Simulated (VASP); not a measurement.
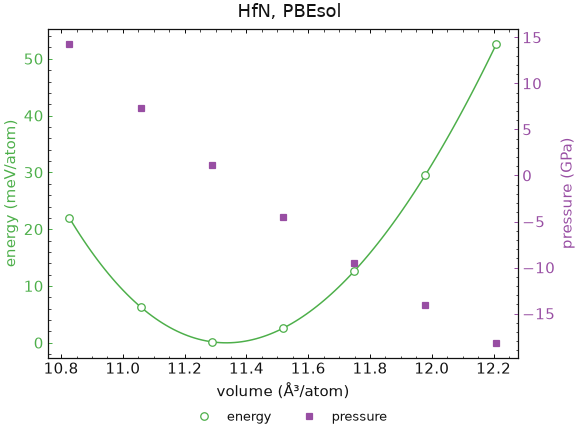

Plotted: energy and pressure against volume for HfN, space group P6_3/mmc (No. 194).

Starting cell:
```cif
data_structure
_symmetry_space_group_name_H-M 'P 1'
_symmetry_Int_Tables_number 1
_cell_length_a 3.1339
_cell_length_b 3.1339
_cell_length_c 5.4168
_cell_angle_alpha 90.000
_cell_angle_beta 90.000
_cell_angle_gamma 120.000
_cell_volume 46.07
loop_
_atom_site_label
_atom_site_type_symbol
_atom_site_fract_x
_atom_site_fract_y
_atom_site_fract_z
_atom_site_occupancy
Hf1 Hf 0.33333 0.66667 0.25000 1
Hf2 Hf 0.66667 0.33333 0.75000 1
N1 N 0.00000 0.00000 0.50000 1
N2 N 0.00000 0.00000 0.00000 1
```

Calculation (VASP 6.6.1): plane-wave DFT, no spin polarisation; energies at scaled volumes of the given cell, shape and fractions fixed, counted from the fit's minimum, third-order Birch-Murnaghan fit. Level: PBEsol.

k mesh 10×10×5; occupations Fermi–Dirac; smearing width 0.05 eV; potentials VASP PAW PBE potentials, recommended; wave cutoff 520 eV.

> Give the fitted equation-of-state parameters.

A third-order Birch–Murnaghan fit gives V0 = 11.34 Å³/atom, B0 = 285 GPa and B′ = 4.3.

> What does the pressure do across the range?

It falls from 14.31 GPa at volume 10.83 Å³/atom to −18.18 GPa at 12.21 Å³/atom, and changes sign near 11.33 Å³/atom.

Keep in mind: the atomic fractions, and in a volume scan the shape, are frozen while scaling, which makes layered, chain and framework solids too stiff.

Wall-clock times with 4 atoms in the input: PBEsol equation of state (7 runs), 25 s to 3.4 min each; PBEsol single point, 35 s. They ran on one MPI rank of Intel Xeon Platinum 8259CL (Skylake/Cascade Lake). Launch command: `mpirun -np 1 vasp_std > vasp.out`. The times give a sense of scale, and aren't a controlled comparison. The hosts were shared with other jobs, which can slow a run.
